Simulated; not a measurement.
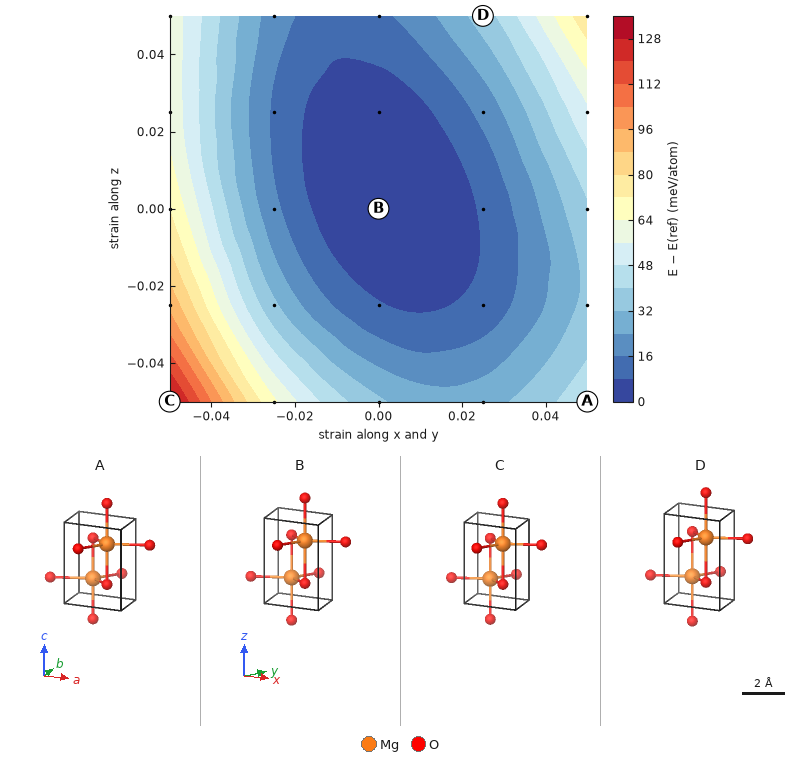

Crystalline MgO (P6_3/mmc): the cell is strained equally along x and y and separately along z, with the atoms kept at their fractional coordinates. x, y and z are the Cartesian axes of the input. The map is interpolated between the computed points (dots). The lettered frames are marked on it. The picture is a ball-and-stick view of the cell of the calculation, seen slightly off an axis.

These are results of DFT PBEsol, scalar-relativistic, plane waves, PAW, not measurements. (plane-wave cutoff 420 eV; k-point mesh 9 × 9 × 6; occupations gaussian; smearing width 0.05 eV; no spin polarisation). Energies (free energies at the smearing named) are counted from the cell as listed in its source, which wasn't relaxed.

What does the map show?

Answer. In pairs of (strain along x and y; strain along z): the lowest computed point lies at (0.000, 0.000) (0.0 meV/atom), the highest at (−0.050, −0.050) (132.5 meV/atom). The valley is tilted: raising the in-plane strain is made harder by raising the strain along z. Over the ranges scanned the energy rises more along the first axis, the in-plane strain. The pressure runs from −13.6 GPa at (0.050, 0.050) to 29.4 GPa at (−0.050, −0.050). The frames lie at A (0.050, −0.050): 45.1 meV/atom, B (0.000, 0.000): 0.0 meV/atom, C (−0.050, −0.050): 132.5 meV/atom, D (0.025, 0.050): 35.9 meV/atom.

Run times: 25 of the runs behind this (PBEsol single point; inputs of 4 atoms) took 1.6 to 2.4 s of wall time each (median 1.9 s), on one thread (processor not recorded). The program was a development build.
